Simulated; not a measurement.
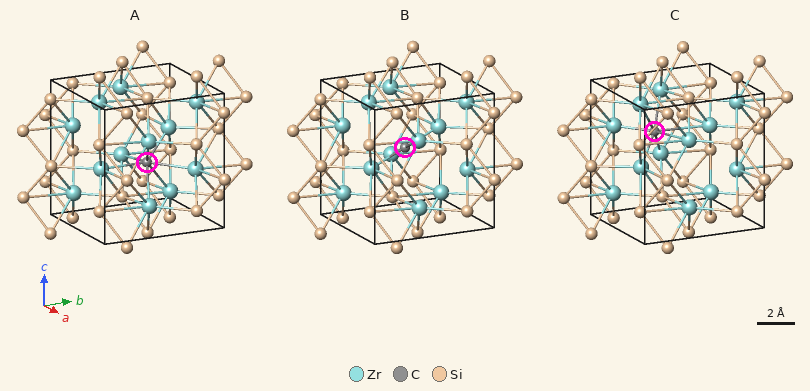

3 geometries from a converged minimum-energy path of a defect cell of composition Zr$_{12}$Si$_{10}$C (23 atoms in the cell), shuffled. A ball-and-stick model of the simulation cell (origin moved), seen slightly off an axis. The moving atom is ringed, with any periodic copies. Bonds to atoms that aren't drawn are left out.

Computed with an electronic-structure code, DFT PBE, scalar-relativistic, plane waves, PAW. Run with plane-wave cutoff 420 eV; k-point mesh 3 × 3 × 3; Gaussian smearing 0.1 eV; 5 movable images; climbing image.

> One of them is the converged climbing image. Which?

B. In order along the path, whose images run from 0 to 6: C (image 0, 0.00 eV), B (image 3, +0.82 eV), A (image 5, +0.27 eV). The C atom travels furthest, 2.87 Å from end to end, along [1 1 −1], on a path that bends up to 0.25 Å away from the straight line. At the highest image its nearest neighbour (Zr) is 2.36 Å away, against 2.34 Å at the start, and the surrounding atoms stand up to 0.09 Å off the mean of their end positions.

Limits of the set-up: the periodic images lie only 7.5 Å apart, so the values are limited by the cell's size.

Cost: 8.4 min on 4 threads of Intel(R) Xeon(R) 6975P-C (Granite Rapids), on a shared host, peak memory 4 GiB.
